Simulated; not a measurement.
## Electronic structure of ScAs in real space

Input

```
crystal:
  lattice:
    - [0.0, 2.6860184983, 2.6860184983]
    - [2.6860184983, 0.0, 2.6860184983]
    - [2.6860184983, 2.6860184983, 0.0]
  atoms:
    - { symbol: Sc, position: [0.0, 0.0, 0.0] }
    - { symbol: As, position: [0.5, 0.5, 0.5] }
basis:
  ecutwfc: 420
kpoints:
  mp_grid: { grid: [14, 14, 14] }
hamiltonian:
  xc: pbe
scf:
  occupations: { method: gaussian, width: 0.1 }
output:
  forces: true
  stress: true
  eigenvalues: true
  write_density: true
  write_potential: true
  elf: true
  volumetric_format: npy
```

Launched as:

```sh
dft run input.yaml --threads 1 --pin off --max-ram 2560MiB --backend cpu --events-out ev --progress --plain --runs-dir out
```

Below, planes, directions and counts refer to the conventional cell (a = 5.37 Å, b = 5.37 Å, c = 5.37 Å, α = 90.00°, β = 90.00°, γ = 90.00°).

Space group Fm-3m; changed on purpose from its base cell (volume × 0.94); computed pressure about 6 GPa in this cell.

Computed with DFT PBE, scalar-relativistic, plane waves, PAW.

In a PAW calculation such maps are meaningful between the atoms, not at the nuclei.

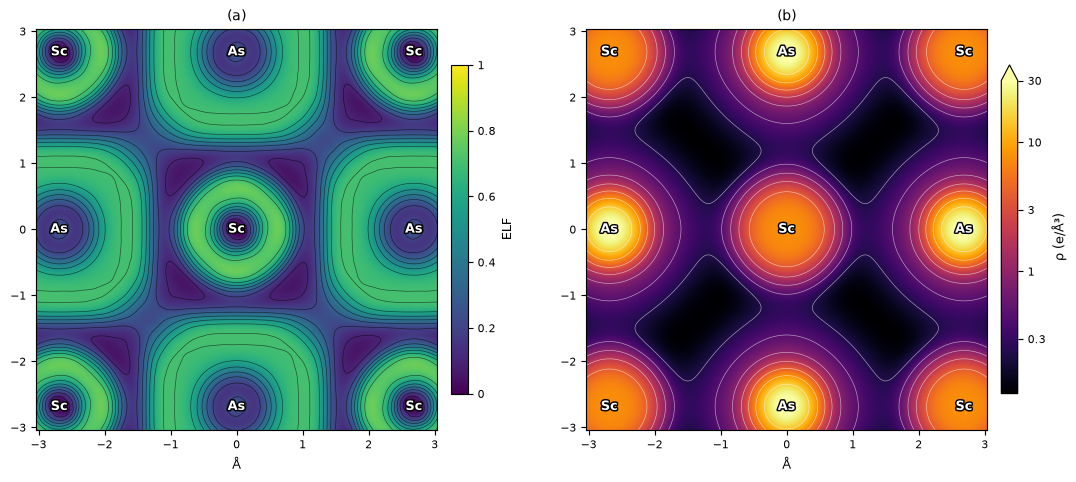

Figure 1. (a) ELF; (b) valence charge density (pseudo) on the (001) plane of the conventional cell.

> Read the bonding off the picture.

- The plane passes through Sc and As nuclei.
- Sc–As (2.69 Å): ρ at the midpoint is about 0.3 e/Å³; the ELF is about 0.45 at the midpoint.
- Between the atoms the lowest density in this plane is 0.11 e/Å³.
- The features right at Sc lie inside the PAW spheres, where the map follows smoothed inner orbitals and isn't to be read closely.

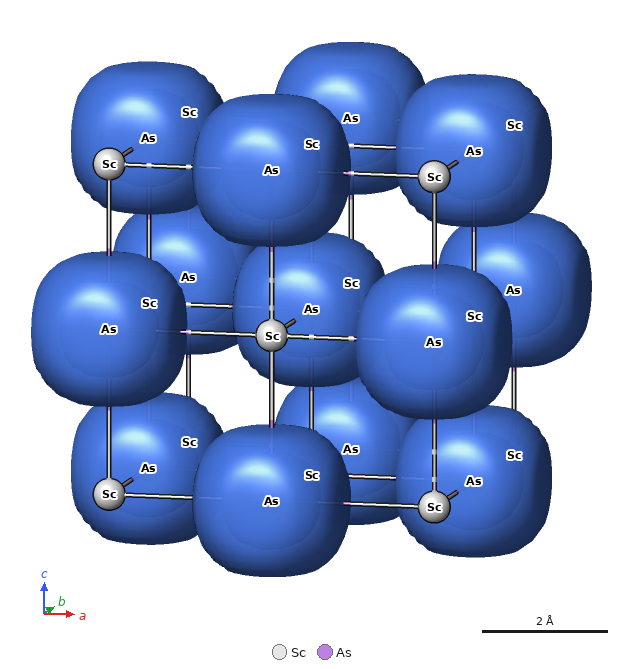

Figure 2. Isosurface of the electron localisation function at 0.65 (blue), seen slightly off an axis. Core shells and regions of very low density are left out. Sticks mark near contacts.

> What do the ELF domains correspond to?

At this value the surface marks out four regions wrapped around As (the valence shell of each), counted in one cell of 8 atoms. Regions shared between cells count once.

> Does the calculation make it a metal, or give it a gap?

It has no gap at the Fermi level at this level of theory.

Timing: the PBE single point behind this (2 atoms in its input) took 2.4 s of wall time on one thread of Intel Xeon 6975P-C (Granite Rapids). The host was shared with other jobs. The program was a development build.
